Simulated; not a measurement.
Cell and atoms:

```xyz
16
Lattice="3.8155 0.0000 0.0000 0.0000 3.8155 0.0000 0.0000 0.0000 17.3580" Properties=species:S:1:pos:R:3 pbc="T T T"
Ti    0.0000    0.0000   16.0387
Ti    1.9078    1.9078   11.7617
Ti    0.0000    0.0000    7.4847
Ti    1.9078    1.9078    3.2077
Al    0.0000    0.0000    3.2077
Al    1.9078    1.9078   16.0387
Al    0.0000    0.0000   11.7617
Al    1.9078    1.9078    7.4847
Al    1.9078    0.0000    5.3462
Al    0.0000    1.9078    1.0692
Al    1.9078    0.0000   13.9002
Al    0.0000    1.9078    9.6232
Al    0.0000    1.9078    5.3462
Al    1.9078    0.0000    1.0692
Al    0.0000    1.9078   13.9002
Al    1.9078    0.0000    9.6232
```

What would you see if this were drawn?

The structure is one of TiAl3. The lattice is primitive tetragonal and the space group P4mm (No. 99). There are 16 atoms in the cell: 4 Ti, 12 Al. By contacts within bonding range, the coordination numbers are Ti 12 and Al 8 to 12 (mean 11.3).

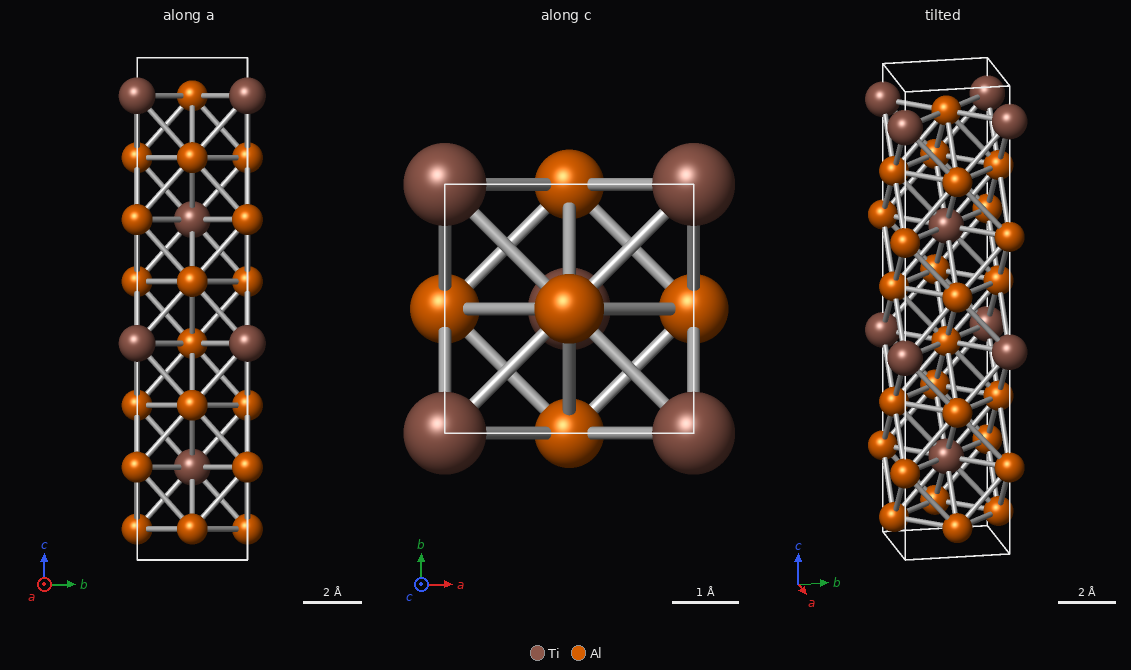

We look at a ball-and-stick model of the crystal along the a axis, along the c axis and slightly off an axis. The wireframe shows the conventional unit cell. Colours: titanium brown, aluminium orange.

The initial geometry was a structure listed in the Materials Project. The crystal was then opened or pressed together across a cut. An electronic-structure calculation with the program was run on it.

At this level of theory the run's own cell isn't at rest (forces up to 0.9 eV/Å), so its distances can differ from those at equilibrium, the more so the softer the solid.

Timing: the PBEsol single point behind this (16 atoms in its input) took 14 s on 2 threads of AMD EPYC 9R45 (Zen 5), with a peak memory of 0.94 GiB. Launch command: `dft run input.yaml --threads 2 --pin off --max-ram 5120MiB --backend cpu --events-out ev --progress --plain --runs-dir out`. The host was shared, so the time is rough. The program was a development build.
